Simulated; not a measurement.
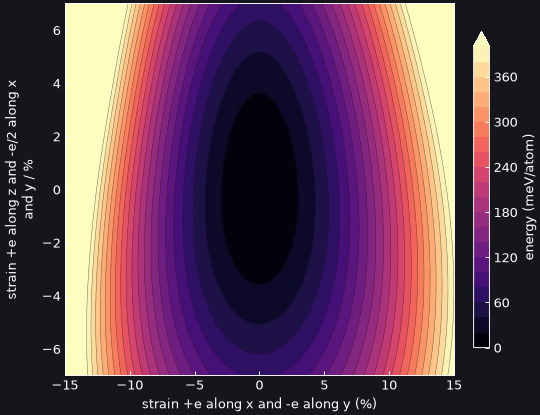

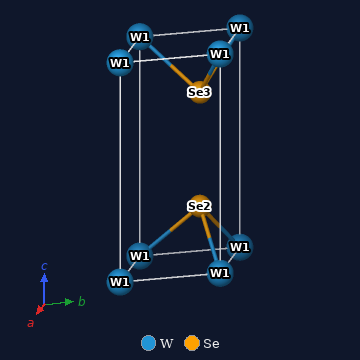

Energy landscape of WSe2 (P-6m2, No. 187; 3 atoms in the cell). 
- The energy is mapped over two homogeneous strains (x along [1 0 0], y along [1 2 0], z along [0 0 1] of the conventional cell).
- Coordinates scanned: (1) strain +e along x and -e along y; (2) strain +e along z and -e/2 along x and y.
- Nothing is relaxed (fractional coordinates fixed).
- The grid has 7 × 7 points.
- Points are written as (first, second).
- All energies are given in meV/atom relative to the lowest grid point.
- The band gap closes in part of the range.
- Theory: DFT PBE+D3(BJ), scalar-relativistic, plane waves, PAW. Settings: cutoff 420 eV, k-mesh 9×9×4 in the order of the run's cell vectors, gaussian smearing 0.05 eV, no spin polarisation.

In the figure: filled contours, one colour for all values above the top of the scale. Between grid points the surface is interpolated. The second picture is the structure at the lowest point

**Describe this landscape.**

The lowest grid point is at (0 %, 0.00 %). It is the only kind of minimum in the scanned range. The highest grid point, (−15 %, 7.00 %), lies 789 meV/atom above the lowest. Round the minimum the two coordinates are nearly uncoupled.

Grid values (meV/atom):

| second ↓, first → | −15 | −10 | −5 | 0 | 5 | 10 | 15 |
| --- | --- | --- | --- | --- | --- | --- | --- |
| 7.00 | 789 | 392 | 152 | 73 | 144 | 336 | 600 |
| 4.67 | 716 | 330 | 104 | 33 | 98 | 275 | 526 |
| 2.33 | 643 | 280 | 73 | 8 | 67 | 230 | 468 |
| 0.00 | 584 | 245 | 58 | 0 | 54 | 204 | 427 |
| −2.33 | 539 | 229 | 61 | 8 | 57 | 195 | 404 |
| −4.67 | 510 | 232 | 81 | 34 | 78 | 205 | 402 |
| −7.00 | 503 | 255 | 120 | 77 | 118 | 235 | 420 |

The input of one point:

```yaml
crystal:
  lattice:
    - [3.2789854936, 0.0, 0.0]
    - [-1.6394927468, 2.8396847361, 0.0]
    - [0.0, 0.0, 7.0056191088]
  atoms:
    - { symbol: W, position: [0.0, 0.0, 0.0] }
    - { symbol: Se, position: [0.3333333333, 0.6666666667, 0.2405528385] }
    - { symbol: Se, position: [0.3333333333, 0.6666666667, 0.7594471615] }
basis:
  ecutwfc: 420
kpoints:
  mp_grid: { grid: [9, 9, 4] }
hamiltonian:
  xc: pbe
  pseudopotentials: { kind: paw, paw: { folder: soft_1 } }
  dispersion: d3bj
scf:
  occupations: { method: gaussian, width: 0.05 }
output:
  forces: true
  stress: true
  eigenvalues: true
```

The whole map (49 points run) took 19 min on 1 thread of Arm Neoverse N1, on a shared host.
